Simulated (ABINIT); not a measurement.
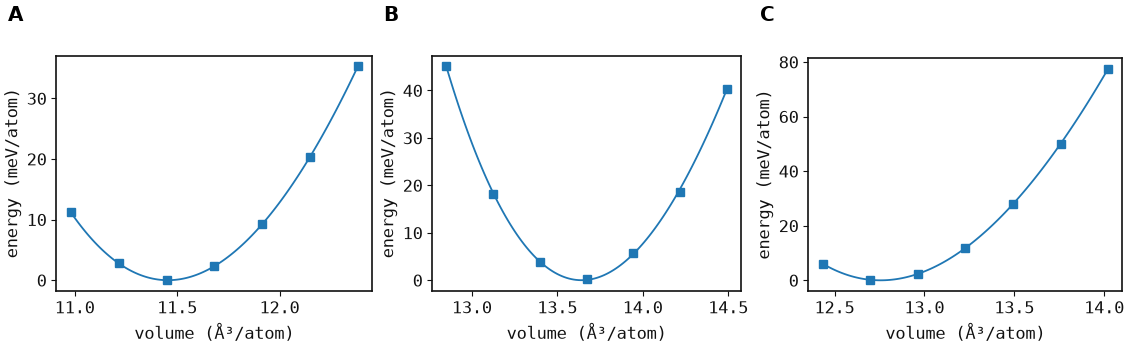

Each panel shows the energy against volume for one of these solids: BP, F-43m (No. 216); Rh, Fm-3m (No. 225); ZrC, Fm-3m (No. 225).

Method: plane-wave DFT, no spin polarisation; energies at scaled volumes of the given cell, shape and fractions fixed, counted from the fit's minimum, third-order Birch-Murnaghan fit (ABINIT 10.8.3). Level: PBE with D3(BJ).

**Which panel belongs to which solid?**

A is BP (energy from 0.01 meV/atom to 35.27 meV/atom, V0 11.46 Å³/atom, B0 171 GPa); B is Rh (energy from 0.24 meV/atom to 45.08 meV/atom, V0 13.64 Å³/atom, B0 277 GPa); C is ZrC (energy from 0.16 meV/atom to 77.47 meV/atom, V0 12.76 Å³/atom, B0 230 GPa).

For BP, limits of the calculation: pressures at fixed basis lie under the slope of the energies.

For Rh, limits of the calculation: pressures at fixed basis lie under the slope of the energies.

For ZrC, limits of the calculation: pressures at fixed basis lie under the slope of the energies.

Cost: 3 timed runs behind this (PBE+D3(BJ) equation of state) took 54 to 83 s of wall time each, on one thread of various Arm Neoverse and Intel Xeon processors. The hosts were shared with other jobs.
